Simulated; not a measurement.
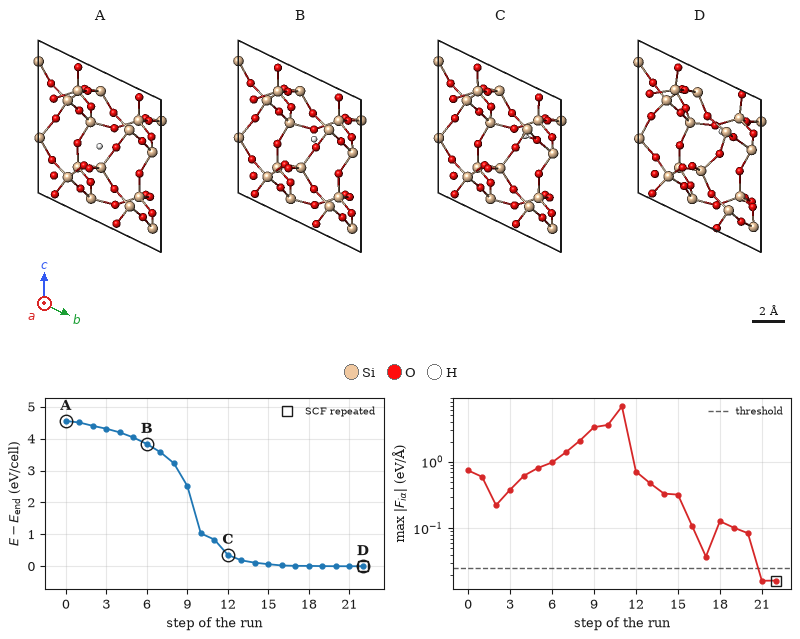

Frames of a relaxation of a defect cell of composition Si16HO32 (cell charge +1), marked on the history of the run. A ball-and-stick model of the cell of the calculation (origin shifted), seen along the a axis.

Case: H interstitial, charge +1, atoms relaxed at the host's cell.

Theory: DFT PBE, scalar-relativistic, plane waves, PAW. (plane-wave cutoff 420 eV; k-point mesh 2 × 2 × 2; occupations gaussian; smearing width 0.01 eV; mesh shifted by (0.5, 0.5, 0.5); no spin polarisation; atoms relaxed in a fixed cell; force threshold 0.025 eV/Å; at most 45 steps)

Q: Describe the path.

A: The H atom moves most: 1.73 Å roughly along [1 1 1]. Largest moves by element: H 1.73 Å, O 0.84 Å, Si 0.38 Å. The lattice vectors keep their values. Near-neighbour distances that change, for instance: H–O 3.073 → 0.985 Å, O–Si 1.617 → 1.790 Å, O–Si 1.626 → 1.596 Å, O–Si 1.624 → 1.652 Å. New near contacts form, among them: H–O (3.07 → 0.99 Å). Bond angles that change, for instance: Si–O–Si 173.1° → 144.5°, Si–O–Si 174.0° → 156.7°, Si–O–Si 175.8° → 160.1°. After 21 accepted moves (22 points after the start) the energy has fallen by 4.552 eV per cell of the calculation. The largest force component goes from 0.74 to 0.016 eV/Å. 1 step only repeated the SCF at the same geometry. The run took 4.8 min on 4 threads of Intel(R) Xeon(R) 6975P-C (Granite Rapids) (shared host), peak memory 2.7 GiB. From step 0 to 6: the H atom moves most (1.04 Å), energy −0.721 eV per cell of the calculation. From step 6 to 12: the H atom moves most (0.83 Å), energy −3.475 eV per cell of the calculation. From step 12 to 22: an O atom moves most (0.55 Å), energy −0.357 eV per cell of the calculation.

```
step  E − E(0), meV/atom  largest force component, eV/Å                         note
   0                0.00                         0.7447                             
   1               -0.96                         0.5962                             
   2               -3.11                         0.2229                             
   3               -4.95                         0.3798                             
   4               -7.29                         0.6198                             
   5              -10.53                         0.8109                             
   6              -14.71                         0.9789                             
   7              -19.89                         1.3986                             
   8              -26.98                         2.0923                             
   9              -41.57                         3.3226                             
  10              -71.90                         3.5971                             
  11              -75.83                         6.8079                             
  12              -85.63                         0.7149                             
  13              -89.14                         0.4792                             
  14              -90.64                         0.3334                             
  15              -91.59                         0.3216                             
  16              -92.43                         0.1104                             
  17              -92.66                         0.0376                             
  18              -92.69                         0.1280                             
  19              -92.82                         0.1023                             
  20              -92.89                         0.0847                             
  21              -92.90                         0.0163                             
  22              -92.90                         0.0164  same geometry, SCF repeated
```

Limits of the set-up: the cell is charged, on a uniform background, and energies carry no finite-size correction.
